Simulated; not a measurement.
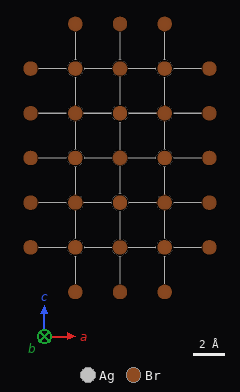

This is the input geometry for a relaxation of solid AgBr (set up in Fm-3m). Style: ball-and-stick. Shown: the conventional cell (4 times the calculation's cell), repeated 1 × 1 × 2 with one cell outlined, along the b axis. Lengths and directions refer to the drawn axes.

Method: DFT PBE+D3(BJ), scalar-relativistic, plane waves, PAW.

The input:
```yaml
crystal:
  lattice:
    - [0.0, 2.89216948, 2.89216948]
    - [2.89216948, 0.0, 2.89216948]
    - [2.89216948, 2.89216948, 0.0]
  atoms:
    - { symbol: Ag, position: [0.0, 0.0, 0.0] }
    - { symbol: Br, position: [0.5, 0.5, 0.5] }
basis:
  ecutwfc: 420
kpoints:
  mp_grid: { grid: [8, 8, 8] }
hamiltonian:
  xc: pbe
  dispersion: d3bj
scf:
  occupations: { method: gaussian, width: 0.02 }
output:
  forces: true
  stress: true
  eigenvalues: true
  write_density: true
  write_potential: true
  elf: true
  volumetric_format: npy
relax:
  adjacent_minimum: "off"
  f_tol: 0.01
  max_steps: 80
  cell: { stress_tol: 0.05 }
```

Launched with:
```bash
dft run input.yaml --threads 1 --pin off --max-ram 2048MiB --backend cpu --events-out ev --progress --plain --runs-dir out
```

> Predict the outcome.

The atoms keep their places relative to the cell (all moves are under 0.005 Å). Cell: a = b = c 5.784 → 5.731 Å (−0.9 %). Volume −2.7 %. Near-neighbour distances that change, for instance: Ag1–Br2 2.892 → 2.866 Å. The space group stays Fm-3m (No. 225). The energy falls by 2.6 meV per atom in 2 accepted moves (3 points after the start). All forces vanish by symmetry, so only the cell relaxes. The pressure goes from −1.23 to −0.01 GPa. At 1 point the geometry stayed and the basis and grid were re-selected for the new cell (energy shift of 0.2 meV per atom at most each time).

The end point in the same view:

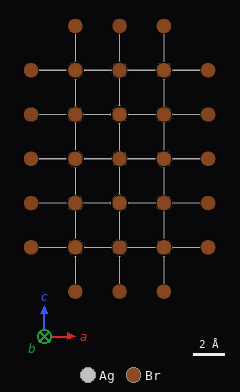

Cost: the PBE+D3(BJ) cell relaxation behind this (2 atoms in its input) needed 4.8 s of wall time on one thread of Intel Xeon Platinum 8375C (Ice Lake), with a peak memory of 0.36 GiB. The host was shared with other jobs. The program was a development build.
